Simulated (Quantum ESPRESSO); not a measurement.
**Band-structure run of MoSe₂ (part 1 of 2)**

System: MoSe₂ (6 atoms in the cell).
Method: Kohn-Sham DFT of a periodic cell, WC, PseudoDojo 0.4.1 SR PBE standard, no spin polarisation (Quantum ESPRESSO 7.5).

The structure derives from an entry of the Crystallography Open Database.

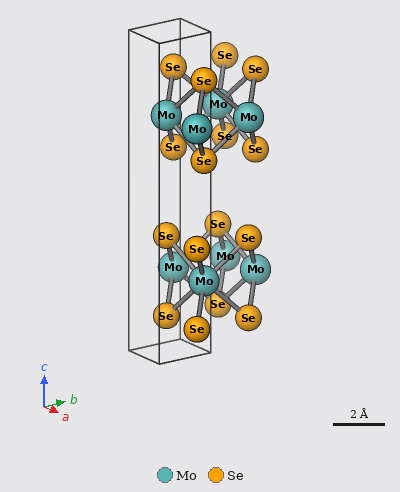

**Figure 1.** The structure as given in the input (ball-and-stick view of the cell of the calculation, repeated 2 × 2 × 1, seen slightly off an axis). An atom can appear more than once, as a periodic image.

Results in brief

- outcome: converged
- space group (tolerance 0.01 Å): P6₃/mmc (194)
- electrons treated: 92
- free energy: −17011.1461 eV
- Fermi energy: 13.326 eV
- gap on the k-point mesh: 0.87 eV
- gap on the band path: 0.81 eV
- pressure: 3.88 GPa
- largest force (length of the vector): 0.869 eV/Å
- hardware: 1 thread of AMD EPYC (Zen 3), 24 GiB of memory available, shared host
- wall time: 8.8 min
- peak memory: 0.7 GiB

Notes

Further notes kept with the run: potentials made for another functional. Points of doubt noted for this run: potentials made for another functional.

Input
```
&CONTROL
  calculation = 'scf'
  prefix = 'pwscf'
  outdir = './tmp'
  pseudo_dir = './pseudo'
  tprnfor = .true.
  tstress = .true.
  disk_io = 'low'
/
&SYSTEM
  ibrav = 0
  nat = 6
  ntyp = 2
  ecutwfc = 86
  nbnd = 60
  input_dft = 'wc'
  occupations = 'smearing'
  smearing = 'fd'
  degauss = 0.00367493
/
&ELECTRONS
  conv_thr = 1.2d-09
  electron_maxstep = 120
  mixing_beta = 0.5
/
ATOMIC_SPECIES
Mo    95.9500 Mo.upf
Se    78.9710 Se.upf
CELL_PARAMETERS angstrom
   3.2880000000    0.0000000000    0.0000000000
  -1.6440000000    2.8474915276    0.0000000000
   0.0000000000    0.0000000000   12.9000000000
ATOMIC_POSITIONS angstrom
Mo     1.6440000002    0.9491638424    9.6750000000
Mo    -0.0000000002    1.8983276852    3.2250000000
Se     1.6440000002    0.9491638424    4.8375000000
Se    -0.0000000002    1.8983276852   11.2875000000
Se     1.6440000002    0.9491638424    1.6125000000
Se    -0.0000000002    1.8983276852    8.0625000000
K_POINTS automatic
9 9 2 0 0 0
```

File pp_density.in
```
&INPUTPP
  prefix = 'pwscf'
  outdir = './tmp'
  filplot = 'density.dat'
  plot_num = 0
/
&PLOT
  nfile = 1
  filepp(1) = 'density.dat'
  iflag = 3
  output_format = 6
  fileout = 'density.cube'
/
```

File pp_potential.in
```
&INPUTPP
  prefix = 'pwscf'
  outdir = './tmp'
  filplot = 'potential.dat'
  plot_num = 11
/
&PLOT
  nfile = 1
  filepp(1) = 'potential.dat'
  iflag = 3
  output_format = 6
  fileout = 'potential.cube'
/
```

File pp_elf.in
```
&INPUTPP
  prefix = 'pwscf'
  outdir = './tmp'
  filplot = 'elf.dat'
  plot_num = 8
/
&PLOT
  nfile = 1
  filepp(1) = 'elf.dat'
  iflag = 3
  output_format = 6
  fileout = 'elf.cube'
/
```

File bands.in
```
&CONTROL
  calculation = 'bands'
  prefix = 'pwscf'
  outdir = './tmp'
  pseudo_dir = './pseudo'
  disk_io = 'low'
  verbosity = 'high'
/
&SYSTEM
  ibrav = 0
  nat = 6
  ntyp = 2
  ecutwfc = 86
  nbnd = 60
  input_dft = 'wc'
  occupations = 'smearing'
  smearing = 'fd'
  degauss = 0.00367493
/
&ELECTRONS
  conv_thr = 1d-08
  electron_maxstep = 120
  mixing_beta = 0.5
  diago_full_acc = .true.
/
ATOMIC_SPECIES
Mo    95.9500 Mo.upf
Se    78.9710 Se.upf
CELL_PARAMETERS angstrom
   3.2880000000    0.0000000000    0.0000000000
  -1.6440000000    2.8474915276    0.0000000000
   0.0000000000    0.0000000000   12.9000000000
ATOMIC_POSITIONS angstrom
Mo     1.6440000002    0.9491638424    9.6750000000
Mo    -0.0000000002    1.8983276852    3.2250000000
Se     1.6440000002    0.9491638424    4.8375000000
Se    -0.0000000002    1.8983276852   11.2875000000
Se     1.6440000002    0.9491638424    1.6125000000
Se    -0.0000000002    1.8983276852    8.0625000000
K_POINTS crystal
60
 0.0000000000  0.0000000000  0.0000000000 1
 0.0555555556  0.0000000000  0.0000000000 1
 0.1111111111  0.0000000000  0.0000000000 1
 0.1666666667  0.0000000000  0.0000000000 1
 0.2222222222  0.0000000000  0.0000000000 1
 0.2777777778  0.0000000000  0.0000000000 1
 0.3333333333  0.0000000000  0.0000000000 1
 0.3888888889  0.0000000000  0.0000000000 1
 0.4444444444  0.0000000000  0.0000000000 1
 0.5000000000  0.0000000000  0.0000000000 1
 0.4666666667  0.0666666667  0.0000000000 1
 0.4333333333  0.1333333333  0.0000000000 1
 0.4000000000  0.2000000000  0.0000000000 1
 0.3666666667  0.2666666667  0.0000000000 1
 0.3333333333  0.3333333333  0.0000000000 1
 0.3030303030  0.3030303030  0.0000000000 1
 0.2727272727  0.2727272727  0.0000000000 1
 0.2424242424  0.2424242424  0.0000000000 1
 0.2121212121  0.2121212121  0.0000000000 1
 0.1818181818  0.1818181818  0.0000000000 1
 0.1515151515  0.1515151515  0.0000000000 1
 0.1212121212  0.1212121212  0.0000000000 1
 0.0909090909  0.0909090909  0.0000000000 1
 0.0606060606  0.0606060606  0.0000000000 1
 0.0303030303  0.0303030303  0.0000000000 1
 0.0000000000  0.0000000000  0.0000000000 1
 0.0000000000  0.0000000000  0.5000000000 1
 0.0500000000  0.0000000000  0.5000000000 1
 0.1000000000  0.0000000000  0.5000000000 1
 0.1500000000  0.0000000000  0.5000000000 1
 0.2000000000  0.0000000000  0.5000000000 1
 0.2500000000  0.0000000000  0.5000000000 1
 0.3000000000  0.0000000000  0.5000000000 1
 0.3500000000  0.0000000000  0.5000000000 1
 0.4000000000  0.0000000000  0.5000000000 1
 0.4500000000  0.0000000000  0.5000000000 1
 0.5000000000  0.0000000000  0.5000000000 1
 0.4666666667  0.0666666667  0.5000000000 1
 0.4333333333  0.1333333333  0.5000000000 1
 0.4000000000  0.2000000000  0.5000000000 1
 0.3666666667  0.2666666667  0.5000000000 1
 0.3333333333  0.3333333333  0.5000000000 1
 0.3076923077  0.3076923077  0.5000000000 1
 0.2820512821  0.2820512821  0.5000000000 1
 0.2564102564  0.2564102564  0.5000000000 1
 0.2307692308  0.2307692308  0.5000000000 1
 0.2051282051  0.2051282051  0.5000000000 1
 0.1794871795  0.1794871795  0.5000000000 1
 0.1538461538  0.1538461538  0.5000000000 1
 0.1282051282  0.1282051282  0.5000000000 1
 0.1025641026  0.1025641026  0.5000000000 1
 0.0769230769  0.0769230769  0.5000000000 1
 0.0512820513  0.0512820513  0.5000000000 1
 0.0256410256  0.0256410256  0.5000000000 1
 0.0000000000  0.0000000000  0.5000000000 1
 0.5000000000  0.0000000000  0.5000000000 1
 0.5000000000  0.0000000000  0.0000000000 1
 0.3333333333  0.3333333333  0.0000000000 1
 0.3333333333  0.3333333333  0.2500000000 1
 0.3333333333  0.3333333333  0.5000000000 1
```

Command:
```bash
OMP_NUM_THREADS=1 pw.x -in pw.in > pw.out
OMP_NUM_THREADS=1 pp.x -in pp_density.in > pp_density.out
OMP_NUM_THREADS=1 pp.x -in pp_potential.in > pp_potential.out
OMP_NUM_THREADS=1 pp.x -in pp_elf.in > pp_elf.out
OMP_NUM_THREADS=1 pw.x -in bands.in > bands.out
```

What the program printed
```
This program is part of the open-source Quantum ESPRESSO suite
     for quantum simulation of materials; please cite
         "P. Giannozzi et al., J. Phys.:Condens. Matter 21 395502 (2009);
         "P. Giannozzi et al., J. Phys.:Condens. Matter 29 465901 (2017);
         "P. Giannozzi et al., J. Chem. Phys. 152 154105 (2020);
          URL
     in publications or presentations arising from this work. More details at

     IMPORTANT: XC functional enforced from input :
     Exchange-correlation= WC
                           (   1   4  11   4   0   0   0)
     Any further DFT definition will be discarded
     Please, verify this is what you really want

     Message from routine setup:
     using ibrav=0 with symmetry is DISCOURAGED, use correct ibrav instead

     G-vector sticks info
     --------------------
     sticks:   dense  smooth     PW     G-vecs:    dense   smooth      PW
     Sum         925     925    253                87911    87911   13553

     Using Slab Decomposition

     bravais-lattice index     =            0
     lattice parameter (alat)  =       6.2134  a.u.
     unit-cell volume          =     815.0431 (a.u.)^3
     number of atoms/cell      =            6
     number of atomic types    =            2
     number of electrons       =        92.00
     number of Kohn-Sham states=           60
     kinetic-energy cutoff     =      86.0000  Ry
     charge density cutoff     =     344.0000  Ry
     scf convergence threshold =      1.2E-09
     mixing beta               =       0.5000
     number of iterations used =            8  plain     mixing
     Exchange-correlation= WC
                           (   1   4  11   4   0   0   0)

     celldm(1)=   6.213419  celldm(2)=   0.000000  celldm(3)=   0.000000
     celldm(4)=   0.000000  celldm(5)=   0.000000  celldm(6)=   0.000000

     crystal axes: (cart. coord. in units of alat)
               a(1) = (   1.000000   0.000000   0.000000 )
               a(2) = (  -0.500000   0.866025   0.000000 )
               a(3) = (   0.000000   0.000000   3.923358 )

     reciprocal axes: (cart. coord. in units 2 pi/alat)
               b(1) = (  1.000000  0.577350 -0.000000 )
               b(2) = (  0.000000  1.154701  0.000000 )
               b(3) = (  0.000000 -0.000000  0.254884 )

     PseudoPot. # 1 for Mo read from file:
     Mo.upf
     Pseudo is Norm-conserving + core correction, Zval = 14.0
     Generated using ONCVPSP code by D. R. Hamann
     Using radial grid of 1640 points,  6 beta functions with:
                l(1) =   0
                l(2) =   0
                l(3) =   1
                l(4) =   1
                l(5) =   2
                l(6) =   2

     PseudoPot. # 2 for Se read from file:
     Se.upf
     Pseudo is Norm-conserving + core correction, Zval = 16.0
     Generated using ONCVPSP code by D. R. Hamann
     Using radial grid of 1214 points,  6 beta functions with:
                l(1) =   0
                l(2) =   0
                l(3) =   1
                l(4) =   1
                l(5) =   2
                l(6) =   2

     atomic species   valence    mass     pseudopotential
     Mo               14.00    95.95000     Mo( 1.00)
     Se               16.00    78.97100     Se( 1.00)

     24 Sym. Ops., with inversion, found (12 have fractional translation)

   Cartesian axes

     site n.     atom                  positions (alat units)
         1        Mo     tau(   1) = (   0.5000000   0.2886751   2.9425182  )
         2        Mo     tau(   2) = (  -0.0000000   0.5773503   0.9808394  )
         3        Se     tau(   3) = (   0.5000000   0.2886751   1.4712591  )
         4        Se     tau(   4) = (  -0.0000000   0.5773503   3.4329380  )
         5        Se     tau(   5) = (   0.5000000   0.2886751   0.4904197  )
         6        Se     tau(   6) = (  -0.0000000   0.5773503   2.4520985  )

     number of k points=    24  Fermi-Dirac smearing, width (Ry)=  0.0037
                       cart. coord. in units 2pi/alat
        k(    1) = (   0.0000000   0.0000000   0.0000000), wk =   0.0123457
        k(    2) = (   0.0000000   0.0000000  -0.1274419), wk =   0.0123457
        k(    3) = (   0.0000000   0.1283001   0.0000000), wk =   0.0740741
        k(    4) = (   0.0000000   0.1283001  -0.1274419), wk =   0.0740741
        k(    5) = (   0.0000000   0.2566001   0.0000000), wk =   0.0740741
        k(    6) = (   0.0000000   0.2566001  -0.1274419), wk =   0.0740741
        k(    7) = (   0.0000000   0.3849002   0.0000000), wk =   0.0740741
        k(    8) = (   0.0000000   0.3849002  -0.1274419), wk =   0.0740741
        k(    9) = (   0.0000000   0.5132002   0.0000000), wk =   0.0740741
        k(   10) = (   0.0000000   0.5132002  -0.1274419), wk =   0.0740741
        k(   11) = (   0.1111111   0.1924501   0.0000000), wk =   0.0740741
        k(   12) = (   0.1111111   0.1924501  -0.1274419), wk =   0.0740741
        k(   13) = (   0.1111111   0.3207501   0.0000000), wk =   0.1481481
        k(   14) = (   0.1111111   0.3207501  -0.1274419), wk =   0.1481481
        k(   15) = (   0.1111111   0.4490502   0.0000000), wk =   0.1481481
        k(   16) = (   0.1111111   0.4490502  -0.1274419), wk =   0.1481481
        k(   17) = (   0.1111111   0.5773503   0.0000000), wk =   0.0740741
        k(   18) = (   0.1111111   0.5773503  -0.1274419), wk =   0.0740741
        k(   19) = (   0.2222222   0.3849002   0.0000000), wk =   0.0740741
        k(   20) = (   0.2222222   0.3849002  -0.1274419), wk =   0.0740741
        k(   21) = (   0.2222222   0.5132002   0.0000000), wk =   0.1481481
        k(   22) = (   0.2222222   0.5132002  -0.1274419), wk =   0.1481481
        k(   23) = (   0.3333333   0.5773503   0.0000000), wk =   0.0246914
        k(   24) = (   0.3333333   0.5773503  -0.1274419), wk =   0.0246914

     Dense  grid:    87911 G-vectors     FFT dimensions: (  40,  40, 144)

     Initial potential from superposition of free atoms

     starting charge      91.9968, renormalised to      92.0000
     Starting wfcs are   56 randomized atomic wfcs +    4 random wfcs

     Self-consistent Calculation

     iteration #  1     ecut=    86.00 Ry     beta= 0.50
     Davidson diagonalization with overlap
     ethr =  1.00E-02,  avg # of iterations =  5.8

     Threshold (ethr) on eigenvalues was too large:
     Diagonalizing with lowered threshold

     Davidson diagonalization with overlap
     ethr =  6.70E-04,  avg # of iterations =  2.1

     total energy              =   -1250.05688207 Ry
     estimated scf accuracy    <       0.62734031 Ry

     iteration #  2     ecut=    86.00 Ry     beta= 0.50
     Davidson diagonalization with overlap
     ethr =  6.82E-04,  avg # of iterations =  2.9

     total energy              =   -1249.93087748 Ry
     estimated scf accuracy    <       2.30653646 Ry

     iteration #  3     ecut=    86.00 Ry     beta= 0.50
     Davidson diagonalization with overlap
     ethr =  6.82E-04,  avg # of iterations =  2.3

     total energy              =   -1250.28731428 Ry
     estimated scf accuracy    <       0.10039444 Ry

     iteration #  4     ecut=    86.00 Ry     beta= 0.50
     Davidson diagonalization with overlap
     ethr =  1.09E-04,  avg # of iterations =  3.1

     total energy              =   -1250.29540942 Ry
     estimated scf accuracy    <       0.00388765 Ry

     iteration #  5     ecut=    86.00 Ry     beta= 0.50
     Davidson diagonalization with overlap
     c_bands:  1 eigenvalues not converged
     ethr =  4.23E-06,  avg # of iterations =  8.2

     total energy              =   -1250.29602244 Ry
     estimated scf accuracy    <       0.00073174 Ry

     iteration #  6     ecut=    86.00 Ry     beta= 0.50
     Davidson diagonalization with overlap
     ethr =  7.95E-07,  avg # of iterations =  2.4

     total energy              =   -1250.29616233 Ry
     estimated scf accuracy    <       0.00009937 Ry

     iteration #  7     ecut=    86.00 Ry     beta= 0.50
     Davidson diagonalization with overlap
     ethr =  1.08E-07,  avg # of iterations =  1.5

     total energy              =   -1250.29617416 Ry
     estimated scf accuracy    <       0.00000047 Ry

     iteration #  8     ecut=    86.00 Ry     beta= 0.50
     Davidson diagonalization with overlap
     ethr =  5.09E-10,  avg # of iterations =  4.3

     total energy              =   -1250.29617453 Ry
     estimated scf accuracy    <       0.00000012 Ry

     iteration #  9     ecut=    86.00 Ry     beta= 0.50
     Davidson diagonalization with overlap
     ethr =  1.31E-10,  avg # of iterations =  2.0

     total energy              =   -1250.29617455 Ry
     estimated scf accuracy    <          3.7E-09 Ry

     iteration # 10     ecut=    86.00 Ry     beta= 0.50
     Davidson diagonalization with overlap
     ethr =  3.99E-12,  avg # of iterations =  3.4

     End of self-consistent calculation

          k = 0.0000 0.0000 0.0000 ( 10961 PWs)   bands (ev):

   -48.2739 -48.2739 -34.8267 -34.8267 -34.8266 -34.8266 -34.8261 -34.8261
   -34.8261 -34.8261 -34.7758 -34.7758 -34.7756 -34.7756 -34.7743 -34.7743
   -34.7741 -34.7741 -34.7557 -34.7554 -34.7523 -34.7520 -22.4720 -22.4720
   -22.2864 -22.2864 -22.2864 -22.2864  -2.1766  -1.9461  -1.0601  -0.6910
     6.2732   7.3026   9.5998   9.9997   9.9997  10.0123  10.0123  11.0703
    11.0703  11.1092  11.1092  11.8490  12.0749  12.9554  15.3481  15.3481
    15.3981  15.3981  15.6291  15.6291  15.8039  15.8039  18.0301  18.4498
    20.7687  20.9752  21.1781  22.7021

          k = 0.0000 0.0000-0.1274 ( 10920 PWs)   bands (ev):

   -48.2739 -48.2739 -34.8267 -34.8267 -34.8267 -34.8267 -34.8261 -34.8261
   -34.8261 -34.8261 -34.7757 -34.7757 -34.7757 -34.7757 -34.7742 -34.7742
   -34.7742 -34.7742 -34.7556 -34.7556 -34.7522 -34.7522 -22.4720 -22.4720
   -22.2864 -22.2864 -22.2864 -22.2864  -2.0774  -2.0774  -0.8613  -0.8613
     6.7006   6.7006  10.0059  10.0059  10.0059  10.0059  10.5612  10.5612
    11.0898  11.0898  11.0898  11.0898  12.7577  12.7577  15.3650  15.3650
    15.3650  15.3650  15.7242  15.7242  15.7242  15.7242  18.2717  18.2717
    20.9343  20.9343  21.6645  21.6645

          k = 0.0000 0.1283 0.0000 ( 10954 PWs)   bands (ev):

   -48.2710 -48.2710 -34.8265 -34.8265 -34.8262 -34.8262 -34.8261 -34.8261
   -34.8256 -34.8256 -34.7759 -34.7758 -34.7757 -34.7756 -34.7746 -34.7744
   -34.7744 -34.7742 -34.7554 -34.7552 -34.7520 -34.7518 -22.4644 -22.4644
   -22.3201 -22.3201 -22.2939 -22.2939  -2.0028  -1.7754  -0.9663  -0.6147
     6.4778   7.5007   9.3217   9.5777   9.6077  10.1715  10.1932  10.4550
    10.7936  10.8411  11.1843  11.8622  12.2608  12.6417  14.9746  15.0275
    15.0783  15.3069  15.3454  15.5582  15.5877  15.7018  18.9360  19.2914
    21.1018  21.6391  22.1798  22.5316

          k = 0.0000 0.1283-0.1274 ( 10960 PWs)   bands (ev):

   -48.2710 -48.2710 -34.8265 -34.8265 -34.8262 -34.8262 -34.8261 -34.8261
   -34.8256 -34.8256 -34.7758 -34.7758 -34.7757 -34.7757 -34.7745 -34.7745
   -34.7743 -34.7743 -34.7553 -34.7553 -34.7519 -34.7519 -22.4644 -22.4644
   -22.3201 -22.3201 -22.2939 -22.2939  -1.9055  -1.9055  -0.7755  -0.7755
     6.8928   6.8928   9.5900   9.5900  10.0552  10.0552  10.1820  10.1820
    10.8177  10.8177  11.3308  11.3308  12.5566  12.5566  14.9846  14.9846
    15.2310  15.2310  15.4218  15.4218  15.6746  15.6746  19.1395  19.1395
    21.5853  21.5853  21.9476  21.9476

          k = 0.0000 0.2566 0.0000 ( 10956 PWs)   bands (ev):
```
